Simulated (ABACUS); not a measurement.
**Geometry relaxation of Na (part 2 of 2)**

Na (1 atom in the cell); Kohn-Sham DFT of a periodic cell, SOGGA, GBRV ultrasoft 1.5 PBE, no spin polarisation (ABACUS 3.10.1); cutoff 544.23 eV, 7×7×7 k-mesh, fermi-dirac of 0.05 eV. The structure derives from an entry of the Crystallography Open Database.

Geometry of the input (Å; fractional positions):
```
-2.1410  2.1410  2.1410
2.1410  -2.1410  2.1410
2.1410  2.1410  -2.1410
Na 0.0000  0.0000  0.0000
```

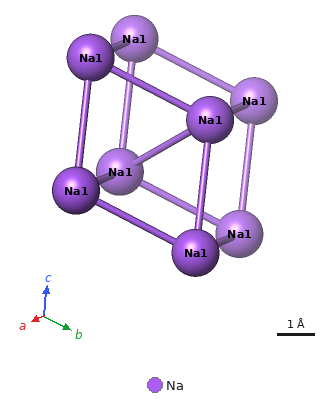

*The geometry at step 1 of the log (ball-and-stick view of the cell of the calculation, seen slightly off an axis; atoms are numbered from 1 in the order of the input).*

The program's output, continued:
```
 PW ALGORITHM --------------- ION=   1  ELEC=   4--------------------------------

 Density error is 2.23989314988e-08
                          Error Threshold = 3.50240183023e-07
----------------------------------------------------------
     Energy           Rydberg                 eV
----------------------------------------------------------
 E_KohnSham     -95.0210522808       -1292.8277409751
 E_Harris       -95.0221233281       -1292.8423133205
 E_Fermi        0.0959027988         1.3048245174
----------------------------------------------------------

 PW ALGORITHM --------------- ION=   1  ELEC=   5--------------------------------

 Density error is 2.83332282194e-09
                          Error Threshold = 2.48877016654e-10
----------------------------------------------------------
     Energy           Rydberg                 eV
----------------------------------------------------------
 E_KohnSham     -95.0210522628       -1292.8277407293
 E_KS(sigma->0) -95.0208712748       -1292.8252782624
 E_Harris       -95.0205732065       -1292.8212228341
 E_band         -17.8397203591       -242.7218476103
 E_one_elec     -89.7053490188       -1220.5038877343
 E_Hartree      45.0716322797        613.2310171640
 E_xc           -13.9577928052       -189.9055136542
 E_Ewald        -36.4291807426       -495.6444315709
 E_entropy(-TS) -0.0003619758        -0.0049249339
 E_descf        0.0000000000         0.0000000000
 E_exx          0.0000000000         0.0000000000
 E_Fermi        0.0958889769         1.3046364612
----------------------------------------------------------

 charge density convergence is achieved
 final etot is -1292.8277407 eV
 EFERMI = 1.3046364612 eV

 STATE ENERGY(eV) AND OCCUPATIONS    NSPIN == 1
[... levels at 5 further k points ...]

------------------------------------------------------------------------------------------
 TOTAL-FORCE (eV/Angstrom)
------------------------------------------------------------------------------------------
                       Na1         0.0000000000         0.0000000000         0.0000000000
------------------------------------------------------------------------------------------

----------------------------------------------------------------
 TOTAL-STRESS (KBAR)
----------------------------------------------------------------
        -4.7993744847         0.0000000000         0.0000000000
         0.0000000000        -4.7993744847        -0.0000000000
        -0.0000000000         0.0000000000        -4.7993744847
----------------------------------------------------------------
 TOTAL-PRESSURE: -4.799374 KBAR

 Largest gradient in force is 0.000000 eV/A.
 Threshold is 0.010000 eV/A.

 Largest gradient in stress is 4.799374 kbar.
 Threshold is 1.000000 kbar.

 Relaxation is not converged yet!
CARTESIAN COORDINATES ( UNIT =       1.889726124600 Bohr ).
    atom                   x                   y                   z     mag                  vx                  vy                  vz
tauc_Na1            0.0000000000        0.0000000000        0.0000000000  0.0000        0.0000000000        0.0000000000        0.0000000000

                          Volume (Bohr^3) = 260.269599
                             Volume (A^3) = 38.567929

 Lattice vectors: (Cartesian coordinate: in unit of a_0)
            -2.128412           +2.128412           +2.128412
            +2.128412           -2.128412           +2.128412
            +2.128412           +2.128412           -2.128412
 Reciprocal vectors: (Cartesian coordinate: in unit of 2 pi/a_0)
            +0.000000           +0.234917           +0.234917
            +0.234917           +0.000000           +0.234917
            +0.234917           +0.234917           +0.000000

 -------------------------------------------
 STEP OF RELAXATION : 2
 -------------------------------------------

[... set-up of the moved cell ...]

 PW ALGORITHM --------------- ION=   2  ELEC=   1--------------------------------
 Notice: Threshold on eigenvalues was too large.
 hsover_error=0.090000 > DRHO=0.000000
 Origin diag ethr = 0.010000
 New diag ethr = 0.000000

 Density error is 0.000000057199
                          Error Threshold = 0.000000005156
----------------------------------------------------------
     Energy           Rydberg                 eV
----------------------------------------------------------
 E_KohnSham     -95.0212192429       -1292.8300126105
 E_Harris       -95.0210485263       -1292.8276898919
 E_Fermi        0.1006093776         1.3688608081
----------------------------------------------------------

 PW ALGORITHM --------------- ION=   2  ELEC=   2--------------------------------

 Density error is 0.000000007560
                          Error Threshold = 0.000000000636
----------------------------------------------------------
     Energy           Rydberg                 eV
----------------------------------------------------------
 E_KohnSham     -95.0211981538       -1292.8297256790
 E_KS(sigma->0) -95.0210180300       -1292.8272749692
 E_Harris       -95.0207964508       -1292.8242602289
 E_band         -17.7866353013       -241.9995883461
 E_one_elec     -89.3262859310       -1215.3464698388
 E_Hartree      44.9100540147        611.0326320879
 E_xc           -13.9599663607       -189.9350863933
 E_Ewald        -36.6446396293       -498.5759001152
 E_entropy(-TS) -0.0003602476        -0.0049014195
 E_descf        0.0000000000         0.0000000000
 E_exx          0.0000000000         0.0000000000
 E_Fermi        0.1008275425         1.3718290939
----------------------------------------------------------

 charge density convergence is achieved
 final etot is -1292.82972567895 eV
 EFERMI = 1.37182909387 eV

 STATE ENERGY(eV) AND OCCUPATIONS    NSPIN == 1
[... levels at 5 further k points ...]

------------------------------------------------------------------------------------------
 TOTAL-FORCE (eV/Angstrom)
------------------------------------------------------------------------------------------
                       Na1         0.0000000000         0.0000000000         0.0000000000
------------------------------------------------------------------------------------------

----------------------------------------------------------------
 TOTAL-STRESS (KBAR)
----------------------------------------------------------------
        -3.8383841498         0.0000000000         0.0000000000
         0.0000000000        -3.8383841498        -0.0000000000
        -0.0000000000        -0.0000000000        -3.8383841498
----------------------------------------------------------------
 TOTAL-PRESSURE: -3.838384 KBAR

 Largest gradient in force is 0.000000 eV/A.
 Threshold is 0.010000 eV/A.

 Largest gradient in stress is 3.838384 kbar.
 Threshold is 1.000000 kbar.

 Relaxation is not converged yet!
CARTESIAN COORDINATES ( UNIT =       1.889726124600 Bohr ).
    atom                   x                   y                   z     mag                  vx                  vy                  vz
tauc_Na1            0.0000000000        0.0000000000        0.0000000000  0.0000        0.0000000000        0.0000000000        0.0000000000

                          Volume (Bohr^3) = 246.659781
                             Volume (A^3) = 36.551165

 Lattice vectors: (Cartesian coordinate: in unit of a_0)
            -2.090646           +2.090646           +2.090646
            +2.090646           -2.090646           +2.090646
            +2.090646           +2.090646           -2.090646
 Reciprocal vectors: (Cartesian coordinate: in unit of 2 pi/a_0)
            +0.000000           +0.239160           +0.239160
            +0.239160           +0.000000           +0.239160
            +0.239160           +0.239160           +0.000000

 -------------------------------------------
 STEP OF RELAXATION : 3
 -------------------------------------------

[... set-up of the moved cell ...]

 PW ALGORITHM --------------- ION=   3  ELEC=   1--------------------------------
 Notice: Threshold on eigenvalues was too large.
 hsover_error=0.090000 > DRHO=0.000003
 Origin diag ethr = 0.010000
 New diag ethr = 0.000000

 Density error is 0.000000223529
                          Error Threshold = 0.000000036786
----------------------------------------------------------
     Energy           Rydberg                 eV
----------------------------------------------------------
 E_KohnSham     -95.0206902376       -1292.8228151242
 E_Harris       -95.0243768134       -1292.8729735611
 E_Fermi        0.1152134181         1.5675589723
----------------------------------------------------------

 PW ALGORITHM --------------- ION=   3  ELEC=   2--------------------------------

 Density error is 0.000000099014
                          Error Threshold = 0.000000002484
----------------------------------------------------------
     Energy           Rydberg                 eV
----------------------------------------------------------
 E_KohnSham     -95.0214137908       -1292.8326595710
 E_Harris       -95.0183620279       -1292.7911382059
 E_Fermi        0.1165029817         1.5851043856
----------------------------------------------------------

 PW ALGORITHM --------------- ION=   3  ELEC=   3--------------------------------

 Density error is 0.000000005952
                          Error Threshold = 0.000000001100
----------------------------------------------------------
     Energy           Rydberg                 eV
----------------------------------------------------------
 E_KohnSham     -95.0214138169       -1292.8326599260
 E_KS(sigma->0) -95.0212360987       -1292.8302419456
 E_Harris       -95.0219404877       -1292.8398256497
 E_band         -17.6210227010       -239.7463133209
 E_one_elec     -88.1628787124       -1199.5175025721
 E_Hartree      44.4151084232        604.2985518434
 E_xc           -13.9667036987       -190.0267525793
 E_Ewald        -37.3065843926       -507.5821206572
 E_entropy(-TS) -0.0003554364        -0.0048359608
 E_descf        0.0000000000         0.0000000000
 E_exx          0.0000000000         0.0000000000
 E_Fermi        0.1165157347         1.5852778986
----------------------------------------------------------

 charge density convergence is achieved
 final etot is -1292.83265992598 eV
 EFERMI = 1.58527789861 eV

 STATE ENERGY(eV) AND OCCUPATIONS    NSPIN == 1
 1/5 kpoint (Cartesian) = 0.00000 0.00000 0.00000 (1157 pws)
       1     -51.075313       0.005831
       2     -22.974092       0.005831
       3     -22.974092       0.005831
       4     -22.974092       0.005831
       5      -1.664869       0.005831
       6      13.462754       0.000000
       7      13.462754       0.000000
       8      13.462754       0.000000
       9      14.460735       0.000000

 2/5 kpoint (Cartesian) = 0.03417 -0.03417 0.00000 (1131 pws)
       1     -51.074901       0.069971
       2     -22.981387       0.069971
       3     -22.976513       0.069971
       4     -22.974057       0.069971
       5      -1.302944       0.069971
       6      10.383900       0.000000
       7      12.015142       0.000000
       8      12.538177       0.000000
       9      12.919410       0.000000

 3/5 kpoint (Cartesian) = 0.06833 -0.06833 0.00000 (1126 pws)
       1     -51.073980       0.069971
       2     -22.997708       0.069971
       3     -22.982005       0.069971
       4     -22.974017       0.069971
       5      -0.232420       0.069971
       6       6.879978       0.000000
       7      10.663028       0.000000
       8      11.529904       0.000000
       9      11.690863       0.000000

 4/5 kpoint (Cartesian) = 0.10250 -0.10250 0.00000 (1116 pws)
       1     -51.073242       0.069971
       2     -23.010700       0.069971
       3     -22.986381       0.069971
       4     -22.973987       0.069971
       5       1.498395       0.059503
       6       3.930434       0.000000
       7       9.973140       0.000000
       8      11.007761       0.000000
       9      11.077290       0.000000

 5/5 kpoint (Cartesian) = 0.03417 0.03417 -0.06833 (1117 pws)
       1     -51.074235       0.139942
       2     -22.992551       0.139942
       3     -22.979372       0.139942
       4     -22.975763       0.139942
       5      -0.586791       0.139942
       6       8.491156       0.000000
       7       9.178053       0.000000
       8      11.406605       0.000000
       9      13.127810       0.000000

------------------------------------------------------------------------------------------
 TOTAL-FORCE (eV/Angstrom)
------------------------------------------------------------------------------------------
                       Na1         0.0000000000         0.0000000000         0.0000000000
------------------------------------------------------------------------------------------

----------------------------------------------------------------
 TOTAL-STRESS (KBAR)
----------------------------------------------------------------
        -0.8577097918        -0.0000000000        -0.0000000000
         0.0000000000        -0.8577097918         0.0000000000
        -0.0000000000         0.0000000000        -0.8577097918
----------------------------------------------------------------
 TOTAL-PRESSURE: -0.857710 KBAR

 Largest gradient in force is 0.000000 eV/A.
 Threshold is 0.010000 eV/A.

 Largest gradient in stress is 0.857710 kbar.
 Threshold is 1.000000 kbar.

 Relaxation is converged!

 --------------------------------------------
 !FINAL_ETOT_IS -1292.8326599259823979 eV
 --------------------------------------------
```

Trajectory as extended XYZ (Å, eV, eV/Å), 3 frames, from step=0 to step=2:
```
1
Lattice="-2.1410 2.1410 2.1410 2.1410 -2.1410 2.1410 2.1410 2.1410 -2.1410" Properties=species:S:1:pos:R:3:forces:R:3 step=0 energy=-1292.82774 pressure_GPa=-0.48
Na    0.0000    0.0000    0.0000    0.0000   0.0000   0.0000
1
Lattice="-2.1284 2.1284 2.1284 2.1284 -2.1284 2.1284 2.1284 2.1284 -2.1284" Properties=species:S:1:pos:R:3:forces:R:3 step=1 energy=-1292.82973 pressure_GPa=-0.38
Na    0.0000    0.0000    0.0000    0.0000   0.0000   0.0000
1
Lattice="-2.0906 2.0906 2.0906 2.0906 -2.0906 2.0906 2.0906 2.0906 -2.0906" Properties=species:S:1:pos:R:3:forces:R:3 step=2 energy=-1292.83266 pressure_GPa=-0.09
Na    0.0000    0.0000    0.0000    0.0000   0.0000   0.0000
```

Summary:

```tsv
quantity	value
outcome	converged
space group (tolerance 0.01 Å)	Im-3m (229)
electrons treated	9
free energy	−1292.8327 eV
Fermi energy	1.585 eV
gap on the k-point mesh	none (metallic)
pressure	−0.09 GPa
final volume	36.55 Å³
largest force (length of the vector) at the end	under 0.001 eV/Å
final cell	a = 3.621 Å, b = 3.621 Å, c = 3.621 Å, α = 109.47°, β = 109.47°, γ = 109.47°
hardware	4 threads of Intel Xeon (Sapphire Rapids), 16 GiB of memory available, shared host
```
